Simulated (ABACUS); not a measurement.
## Run report: Ge, band-structure run

The run: band-structure run of Ge (Fd-3m, 2 atoms in the cell). Method and program: Kohn-Sham DFT of a periodic cell, LDA, PseudoDojo NC SR 0.4.1 LDA standard, no spin polarisation (ABACUS 3.10.1).

The structure derives from an entry of the Crystallography Open Database. It belongs to a series of runs on one base structure; here: bands on the converged density.

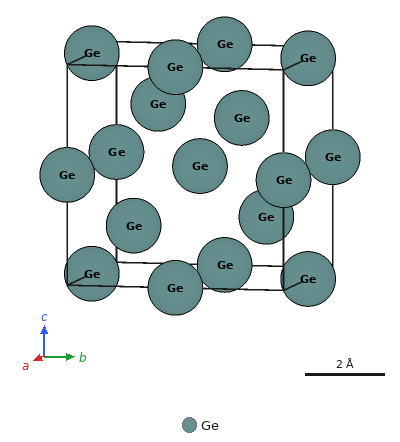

*The input geometry (spheres-only view of the cell 4 times as large as that of the calculation, set on its symmetry axes, seen slightly off an axis).*

**Input**
```
INPUT_PARAMETERS
suffix              Ge
calculation         nscf
basis_type          lcao
pseudo_dir          ./
orbital_dir         ./
symmetry            -1
dft_functional      pz
ecutwfc             100.0
pseudo_rcut         10
nspin               1
nbands              24
ks_solver           genelpa
smearing_method     fd
smearing_sigma      0.00367493
scf_thr             1e-07
scf_nmax            100
mixing_type         broyden
mixing_beta         0.7
init_chg            file
out_band            1
```

**File STRU**
```
ATOMIC_SPECIES
Ge 72.6300 Ge.upf

NUMERICAL_ORBITAL
Ge_confined-atom_7au_2s2p2d.orb

LATTICE_CONSTANT
1.8897261246

LATTICE_VECTORS
0.0000000000 2.8289100000 2.8289100000
2.8289100000 0.0000000000 2.8289100000
2.8289100000 2.8289100000 0.0000000000

ATOMIC_POSITIONS
Cartesian

Ge
0.0
2
4.2433650000 4.2433650000 4.2433650000 1 1 1
2.8289100000 2.8289100000 2.8289100000 1 1 1
```

**File KPT**
```
K_POINTS
12
Line
0.00000000 0.00000000 0.00000000 10 // G
0.50000000 0.00000000 0.50000000 10 // X
0.50000000 0.25000000 0.75000000 10 // W
0.37500000 0.37500000 0.75000000 10 // K
0.00000000 0.00000000 0.00000000 10 // G
0.50000000 0.50000000 0.50000000 10 // L
0.62500000 0.25000000 0.62500000 10 // U
0.50000000 0.25000000 0.75000000 10 // W
0.50000000 0.50000000 0.50000000 10 // L
0.37500000 0.37500000 0.75000000 1 // K
0.62500000 0.25000000 0.62500000 10 // U
0.50000000 0.00000000 0.50000000 1 // X
```

Machine: 4 threads of Intel Xeon @ 2.90GHz (Ice Lake), 16 GiB of memory available, shared host.

Command:
```bash
OMP_NUM_THREADS=1 mpirun -np 4 abacus > log
```

**Log**
```
ABACUS v3.10.1

               Atomic-orbital Based Ab-initio Computation at UStc

 ------------------------------------------------------------------------------------

 READING GENERAL INFORMATION
                           global_out_dir = OUT.Ge/
                           global_in_card = INPUT
                               pseudo_dir = ./
                              orbital_dir = ./
                                    DSIZE = 4
                                    GSIZE = 1

 READING UNITCELL INFORMATION
                                    ntype = 1
                  lattice constant (Bohr) = 1.88973
              lattice constant (Angstrom) = 1

 READING ATOM TYPE 1
                               atom label = Ge
                      L=0, number of zeta = 2
                      L=1, number of zeta = 2
                      L=2, number of zeta = 2
             number of atom for this type = 2

                        TOTAL ATOM NUMBER = 2
CARTESIAN COORDINATES ( UNIT =       1.889726124600 Bohr ).
    atom                   x                   y                   z     mag                  vx                  vy                  vz
tauc_Ge1            4.2433650000        4.2433650000        4.2433650000  0.0000        0.0000000000        0.0000000000        0.0000000000
tauc_Ge2            2.8289100000        2.8289100000        2.8289100000  0.0000        0.0000000000        0.0000000000        0.0000000000

                          Volume (Bohr^3) = 305.551
                             Volume (A^3) = 45.278

 Lattice vectors: (Cartesian coordinate: in unit of a_0)
                   +0            +2.82891            +2.82891
             +2.82891                  +0            +2.82891
             +2.82891            +2.82891                  +0
 Reciprocal vectors: (Cartesian coordinate: in unit of 2 pi/a_0)
            -0.176747           +0.176747           +0.176747
            +0.176747           -0.176747           +0.176747
            +0.176747           +0.176747           -0.176747
 The esolver type has been set to : ksdft_lcao

                PAO radial cut off (Bohr) = 10

 Read in pseudopotential file is Ge.upf
                     pseudopotential type = NC
          exchange-correlation functional = SLA PW NOGXNOGC
                 nonlocal core correction = 1
                        valence electrons = 14
                                     lmax = 2
                           number of zeta = 3
                     number of projectors = 6
                           L of projector = 0
                           L of projector = 0
                           L of projector = 1
                           L of projector = 1
                           L of projector = 2
                           L of projector = 2
 XC functional updated to : pz
          exchange-correlation functional = PZ
     initial pseudo atomic orbital number = 18

 SETUP THE ELECTRONS NUMBER
            electron number of element Ge = 14
      total electron number of element Ge = 28
            AUTOSET number of electrons:  = 28
                           occupied bands = 14
                                   NLOCAL = 36
                                   NBANDS = 24
                                   NBANDS = 24
                                   NLOCAL = 36

%%%%%%%%%%%%%%%%%%%%%%%%%%%%%%%%%%%%%%%%%%%%%%%%%%%%%%%%%%%%%%%%%%%%%%%%%%%%%%%%%%%%%%%%%%%%%%%%%%%%%%%%%%
 Warning: the number of valence electrons in pseudopotential > 4 for Ge: [Ar] 3d10 4s2 4p2
 Pseudopotentials with additional electrons can yield (more) accurate outcomes, but may be less efficient.
 If you're confident that your chosen pseudopotential is appropriate, you can safely ignore this warning.
%%%%%%%%%%%%%%%%%%%%%%%%%%%%%%%%%%%%%%%%%%%%%%%%%%%%%%%%%%%%%%%%%%%%%%%%%%%%%%%%%%%%%%%%%%%%%%%%%%%%%%%%%%

 SETUP THE PLANE WAVE BASIS
 energy cutoff for charge/potential (unit:Ry) = 400
            fft grid for charge/potential = [ 50, 50, 50 ]
                        fft grid division = [ 5, 5, 5 ]
        big fft grid for charge/potential = [ 10, 10, 10 ]
                                     nbxx = 300
                                     nrxx = 37500

 SETUP PLANE WAVES FOR CHARGE/POTENTIAL
                    number of plane waves = 41151
                         number of sticks = 1573

 PARALLEL PW FOR CHARGE/POTENTIAL
     PROC   COLUMNS(POT)             PW
        1            394          10289
        2            393          10287
        3            393          10288
        4            393          10287
 --------------- sum -------------------
        4           1573          41151
                            number of |g| = 388
                                  max |g| = 36.1127
                                  min |g| = 0

----------- Double Check Mixing Parameters Begin ------------
mixing_type: broyden
mixing_beta: 0.7
mixing_gg0: 1
mixing_gg0_min: 0.1
mixing_ndim: 8
----------- Double Check Mixing Parameters End ------------

 SETUP K-POINTS
                                    nspin = 1
                                   nkstot = 102
K-POINTS DIRECT COORDINATES
 KPOINTS    DIRECT_X    DIRECT_Y    DIRECT_Z  WEIGHT
       1  0.00000000  0.00000000  0.00000000  1.0000
       2  0.05000000  0.00000000  0.05000000  1.0000
       3  0.10000000  0.00000000  0.10000000  1.0000
       4  0.15000000  0.00000000  0.15000000  1.0000
       5  0.20000000  0.00000000  0.20000000  1.0000
       6  0.25000000  0.00000000  0.25000000  1.0000
       7  0.30000000  0.00000000  0.30000000  1.0000
       8  0.35000000  0.00000000  0.35000000  1.0000
       9  0.40000000  0.00000000  0.40000000  1.0000
      10  0.45000000  0.00000000  0.45000000  1.0000
      11  0.50000000  0.00000000  0.50000000  1.0000
      12  0.50000000  0.02500000  0.52500000  1.0000
      13  0.50000000  0.05000000  0.55000000  1.0000
      14  0.50000000  0.07500000  0.57500000  1.0000
      15  0.50000000  0.10000000  0.60000000  1.0000
      16  0.50000000  0.12500000  0.62500000  1.0000
      17  0.50000000  0.15000000  0.65000000  1.0000
      18  0.50000000  0.17500000  0.67500000  1.0000
      19  0.50000000  0.20000000  0.70000000  1.0000
      20  0.50000000  0.22500000  0.72500000  1.0000
      21  0.50000000  0.25000000  0.75000000  1.0000
      22  0.48750000  0.26250000  0.75000000  1.0000
      23  0.47500000  0.27500000  0.75000000  1.0000
      24  0.46250000  0.28750000  0.75000000  1.0000
      25  0.45000000  0.30000000  0.75000000  1.0000
      26  0.43750000  0.31250000  0.75000000  1.0000
      27  0.42500000  0.32500000  0.75000000  1.0000
      28  0.41250000  0.33750000  0.75000000  1.0000
      29  0.40000000  0.35000000  0.75000000  1.0000
      30  0.38750000  0.36250000  0.75000000  1.0000
[... 72 further k points ...]

           k-point number in this process = 102
       minimum distributed K point number = 102

[... K-POINTS CARTESIAN COORDINATES: 102 rows ...]

[... K-POINTS DIRECT COORDINATES: 102 rows ...]

 SETUP PLANE WAVES FOR WAVE FUNCTIONS
     energy cutoff for wavefunc (unit:Ry) = 100
              fft grid for wave functions = [ 50, 50, 50 ]
                    number of plane waves = 6231
                         number of sticks = 439

 PARALLEL PW FOR WAVE FUNCTIONS
     PROC   COLUMNS(POT)             PW
        1            110           1558
        2            110           1558
        3            109           1557
        4            110           1558
 --------------- sum -------------------
        4            439           6231

 SET NONLOCAL PSEUDOPOTENTIAL PROJECTORS
 max number of nonlocal projetors among all species is 6

 -------------------------------------------
 NONSELF-CONSISTENT
 -------------------------------------------

 SETUP SEARCHING RADIUS FOR PROGRAM TO SEARCH ADJACENT ATOMS
                  longest orb rcut (Bohr) = 7
   longest nonlocal projector rcut (Bohr) = 1.94
                     search radius (Bohr) = 17.9
              searching radius is (Bohr)) = 17.9
         searching radius unit is (Bohr)) = 1.89
                         PeriodicBoundary = 1
                        Radius(unit:lat0) = 9.46
                                   glayer = [ 4, 4, 4 ]
                             glayer_minus = [ 3, 3, 3 ]

Find the coordinate range of the input atom(unit:lat0).
                                  min_tau = [ -14.1, -14.1, -14.1 ]
                                  max_tau = [ 21.2, 21.2, 21.2 ]
                                BoxNumber = [ 7, 7, 7 ]

 SETUP EXTENDED REAL SPACE GRID FOR GRID INTEGRATION
                          real space grid = [ 50, 50, 50 ]
                 big cell numbers in grid = [ 10, 10, 10 ]
             meshcell numbers in big cell = [ 5, 5, 5 ]
                        extended fft grid = [ 12, 12, 12 ]
                dimension of extened grid = [ 35, 35, 35 ]
                            UnitCellTotal = 125
              Atom number in sub-FFT-grid = 2
    Local orbitals number in sub-FFT-grid = 36
                                ParaV.nnr = 23814
                                 init_chg = file
 try to read charge from file
 Read in the charge density: OUT.Ge//Ge-CHARGE-DENSITY.restart

 LCAO ALGORITHM --------------- ION=   1  ELEC=   1--------------------------------
[... levels at 102 k points of this process ...]

 Density error is 0.00000000000
----------------------------------------------------------
     Energy           Rydberg                 eV
----------------------------------------------------------
 E_KohnSham     -356.8940391041      -4855.7925140509
 E_KS(sigma->0) -356.8937317225      -4855.7883319100
 E_Harris       -356.8940391041      -4855.7925140509
 E_band         -20.5314553027       -279.3447803494
 E_one_elec     -184.4157838377      -2509.1054613291
 E_Hartree      110.9488364108       1509.5363616573
 E_xc           -85.9257187111       -1169.0793792155
 E_Ewald        -197.5007582031      -2687.1356708818
 E_entropy(-TS) -0.0006147632        -0.0083642819
 E_descf        0.0000000000         0.0000000000
 E_exx          0.0000000000         0.0000000000
 E_Fermi        0.6813995372         9.2709163200
----------------------------------------------------------

 charge density convergence is achieved
 final etot is -4855.7925141 eV
 EFERMI = 9.2709163200 eV

 STATE ENERGY(eV) AND OCCUPATIONS    NSPIN == 1
 1/102 kpoint (Cartesian) = 0.0000 0.0000 0.0000 (1274 pws)
       1       -15.5288      0.0196078
       2       -15.5288      0.0196078
       3       -15.5288      0.0196078
       4       -15.4851      0.0196078
       5       -15.4851      0.0196078
       6       -15.2797      0.0196078
       7       -15.2797      0.0196078
       8       -15.2797      0.0196078
       9       -15.2623      0.0196078
      10       -15.2623      0.0196078
      11       -3.52724      0.0196078
      12        9.17447      0.0171203
      13        9.24037      0.0127085
      14        9.24037      0.0127085
      15        9.24037      0.0127085
      16        11.8066    1.85188e-24
      17        11.8066    1.85188e-24
      18        11.8066    1.85188e-24
      19        16.6198    2.89046e-66
      20        18.7791    5.07791e-85
      21        18.7791    5.07791e-85
      22        20.8632        0.00000
      23        20.8632        0.00000
      24        20.8632        0.00000

 2/102 kpoint (Cartesian) = 0.0000 0.017675 0.0000 (1276 pws)
       1       -15.5300      0.0196078
       2       -15.5296      0.0196078
       3       -15.5296      0.0196078
       4       -15.4837      0.0196078
       5       -15.4813      0.0196078
       6       -15.2879      0.0196078
       7       -15.2782      0.0196078
       8       -15.2782      0.0196078
       9       -15.2636      0.0196078
      10       -15.2573      0.0196078
      11       -3.48707      0.0196078
      12        8.22903      0.0196078
      13        9.04867      0.0193804
      14        9.04867      0.0193804
      15        10.1729    2.87104e-10
      16        11.6830    2.19622e-23
      17        12.0514    1.38440e-26
      18        12.0514    1.38440e-26
      19        16.8259    4.68889e-68
      20        18.2785    1.13147e-80
      21        18.8245    2.04721e-85
      22        21.0204        0.00000
      23        21.0204        0.00000
      24        21.5692        0.00000

 3/102 kpoint (Cartesian) = 0.0000 0.035349 0.0000 (1277 pws)
       1       -15.5323      0.0196078
       2       -15.5321      0.0196078
       3       -15.5321      0.0196078
       4       -15.4794      0.0196078
       5       -15.4712      0.0196078
       6       -15.3036      0.0196078
       7       -15.2737      0.0196078
       8       -15.2737      0.0196078
       9       -15.2675      0.0196078
      10       -15.2509      0.0196078
      11       -3.36669      0.0196078
      12        7.25698      0.0196078
      13        8.61615      0.0196078
      14        8.61615      0.0196078
      15        11.0823    3.62002e-18
      16        11.3720    1.10238e-20
      17        12.6418    1.03188e-31
      18        12.6418    1.03188e-31
      19        17.3835    6.71959e-73
      20        17.5237    4.06946e-74
      21        18.9610    1.33505e-86
      22        21.5113        0.00000
      23        21.5113        0.00000
      24        22.9949        0.00000

 4/102 kpoint (Cartesian) = 0.0000 0.053024 0.0000 (1279 pws)
       1       -15.5357      0.0196078
       2       -15.5357      0.0196078
       3       -15.5336      0.0196078
       4       -15.4724      0.0196078
       5       -15.4570      0.0196078
       6       -15.3222      0.0196078
       7       -15.2739      0.0196078
       8       -15.2671      0.0196078
       9       -15.2671      0.0196078
      10       -15.2474      0.0196078
      11       -3.16658      0.0196078
      12        6.29884      0.0196078
      13        8.11967      0.0196078
      14        8.11967      0.0196078
      15        10.9845    2.56019e-17
      16        11.8473    8.20694e-25
      17        13.3968    2.85249e-38
      18        13.3968    2.85249e-38
      19        16.9672    2.77345e-69
      20        18.1794    8.20198e-80
      21        19.1893    1.38758e-88
      22        22.3566        0.00000
      23        22.3566        0.00000
      24        24.6657        0.00000

 5/102 kpoint (Cartesian) = 0.0000 0.070699 0.0000 (1282 pws)
       1       -15.5400      0.0196078
       2       -15.5400      0.0196078
       3       -15.5328      0.0196078
       4       -15.4629      0.0196078
       5       -15.4396      0.0196078
       6       -15.3427      0.0196078
       7       -15.2827      0.0196078
       8       -15.2591      0.0196078
       9       -15.2591      0.0196078
      10       -15.2474      0.0196078
      11       -2.88761      0.0196078
      12        5.36025      0.0196078
      13        7.63902      0.0196078
      14        7.63902      0.0196078
      15        10.6036    5.20539e-14
      16        12.3090    8.01211e-29
      17        14.2316    1.60055e-45
      18        14.2316    1.60055e-45
      19        16.7139    4.40365e-67
      20        19.1215    5.38600e-88
      21        19.5108        0.00000
      22        23.4316        0.00000
      23        23.4316        0.00000
      24        26.2415        0.00000

 6/102 kpoint (Cartesian) = 0.0000 0.088373 0.0000 (1279 pws)
       1       -15.5449      0.0196078
       2       -15.5449      0.0196078
       3       -15.5297      0.0196078
       4       -15.4511      0.0196078
       5       -15.4199      0.0196078
       6       -15.3645      0.0196078
       7       -15.2936      0.0196078
       8       -15.2510      0.0196078
       9       -15.2505      0.0196078
      10       -15.2505      0.0196078
      11       -2.53111      0.0196078
      12        4.44465      0.0196078
      13        7.20760      0.0196078
      14        7.20760      0.0196078
      15        10.2775    3.54380e-11
      16        12.3087    8.06682e-29
      17        15.1075    3.94581e-53
      18        15.1075    3.94581e-53
      19        16.8843    1.45723e-68
      20        19.9273        0.00000
      21        20.1358        0.00000
      22        24.4105        0.00000
      23        24.4105        0.00000
      24        27.5853        0.00000

[... levels at 96 further k points ...]

 --------------------------------------------
 !FINAL_ETOT_IS -4855.792514050900 eV
 --------------------------------------------

 Output bands in file: OUT.Ge/BANDS_1.dat
```

**Standard output**
```
ABACUS v3.10.1

               Atomic-orbital Based Ab-initio Computation at UStc

 dft_functional readin is: pz
 dft_functional in pseudopot file is: SLA PW NOGXNOGC
 Please make sure this is what you need

%%%%%%%%%%%%%%%%%%%%%%%%%%%%%%%%%%%%%%%%%%%%%%%%%%%%%%%%%%%%%%%%%%%%%%%%%%%%%%%%%%%%%%%%%%%%%%%%%%%%%%%%%
 Warning: the number of valence electrons in pseudopotential > 4 for Ge: [Ar] 3d10 4s2 4p2
 Pseudopotentials with additional electrons can yield (more) accurate outcomes, but may be less efficient.
 If you're confident that your chosen pseudopotential is appropriate, you can safely ignore this warning.
%%%%%%%%%%%%%%%%%%%%%%%%%%%%%%%%%%%%%%%%%%%%%%%%%%%%%%%%%%%%%%%%%%%%%%%%%%%%%%%%%%%%%%%%%%%%%%%%%%%%%%%%%

 UNIFORM GRID DIM        : 50 * 50 * 50
 UNIFORM GRID DIM(BIG)   : 10 * 10 * 10
 ---------------------------------------------------------
 ---------------------------------------------------------
 SPIN    KPOINTS         PROCESSORS  THREADS     NBASE
 1       102             4           4           36
 ---------------------------------------------------------
 Use Systematically Improvable Atomic bases
 ---------------------------------------------------------
 ELEMENT ORBITALS        NBASE       NATOM       XC
 Ge      2s2p2d-7au      18          2
 ---------------------------------------------------------
 Initial plane wave basis and FFT box
 ---------------------------------------------------------
 -------------------------------------------
 NONSELF-CONSISTENT :
 -------------------------------------------
 START CHARGE      : file
 ITER       ETOT/eV          EDIFF/eV         DRHO     TIME/s
 GE1     -4.85579251e+03   0.00000000e+00   0.0000e+00   0.41
```

**Summary**

- outcome: converged
- space group (tolerance 0.01 Å): Fd-3m (227)
- electrons treated: 28
- Fermi energy of the self-consistent step: 9.240 eV
- wall time: 0.78 s (CPU time 3 s)
- peak memory: 0.36 GiB

Points of doubt noted for this run: home made orbitals.
